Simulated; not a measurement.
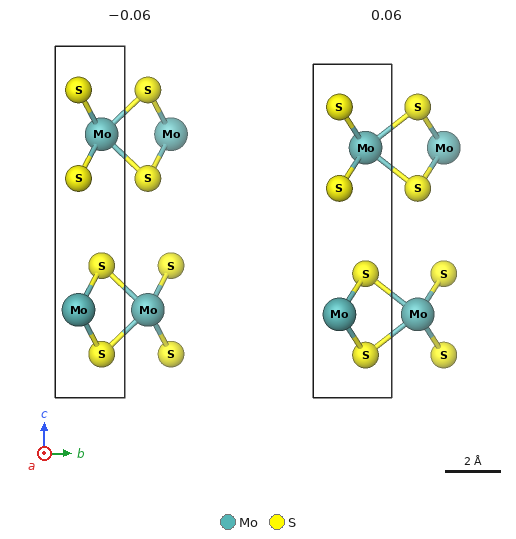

A crystal of MoS2 (set up in P6_3/mmc), under biaxial strain in the a–b plane (c and atoms relaxed), with energies (extrapolated to zero smearing) counted from the relaxed crystal, which is the row at zero. The picture shows the first and the last member. Style: ball-and-stick. Shown: the cell of the calculation, repeated 1 × 2 × 1 with one cell outlined, along the a axis.

Computed with an electronic-structure code: DFT PBEsol, scalar-relativistic, plane waves, PAW. Settings: plane-wave cutoff 420 eV; k-point mesh 12 × 12 × 2; occupations gaussian; smearing width 0.02 eV; no spin polarisation; force threshold 0.008 eV/Å.

```tsv
strain	energy (meV/atom)	a (Å)	c (Å)	band gap (eV)
−0.06	125.48	2.953	12.947	1.04
−0.04	53.50	3.016	12.816	1.19
−0.02	?	?	?	?
0.0	0.00	3.141	12.585	0.97
0.02	11.89	3.204	12.476	0.77
0.04	45.79	3.267	12.378	0.40
0.06	99.29	3.330	12.284	0.09
```

> Estimate the missing row from the others, and compare with the calculation.

A parabola through three neighbouring rows (−0.06, −0.04, 0.0) gives, with Lagrange weights, (−0.3333)(125.48) + (1.0000)(53.50) + (0.3333)(0.00) = 11.68 meV/atom. The calculation gives 12.85 meV/atom (a = 3.079 Å, c = 12.699 Å). The estimate is 1.17 meV/atom too low. For the gap a parabola through the rows −0.06, −0.04, 0.0 gives 1.17 eV, and the calculation 1.07 eV (semilocal gaps, lower than measured ones as a rule). From the first member to the last: Mo–Mo 2.953 → 3.330 Å, Mo–S 2.359 → 2.438 Å.

The whole series:

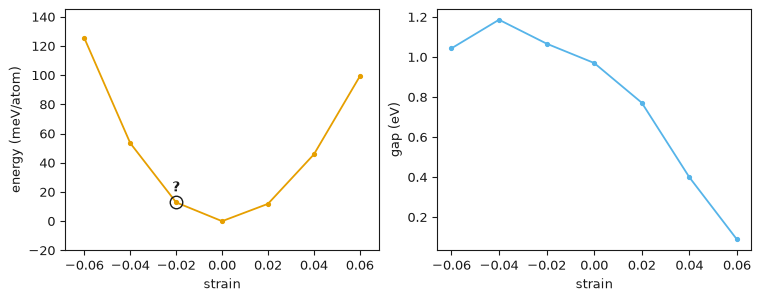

Limits of the set-up: without a dispersion correction the spacing of layers or molecules that only dispersion holds together is unreliable.

Wall time of the runs with 6 atoms in the input, where recorded: PBEsol single point, 12 s on one thread of virtual AMD Turin (Zen 5); PBEsol cell relaxation (6 runs), 32 to 53 s each on one thread of Arm Neoverse V1. Launch command: `dft run input.yaml --threads 1 --pin off --max-ram 2560MiB --backend cpu --events-out ev --progress --plain --runs-dir out`. The times give a sense of scale, and aren't a controlled comparison. The hosts were shared, and the program was a development build.
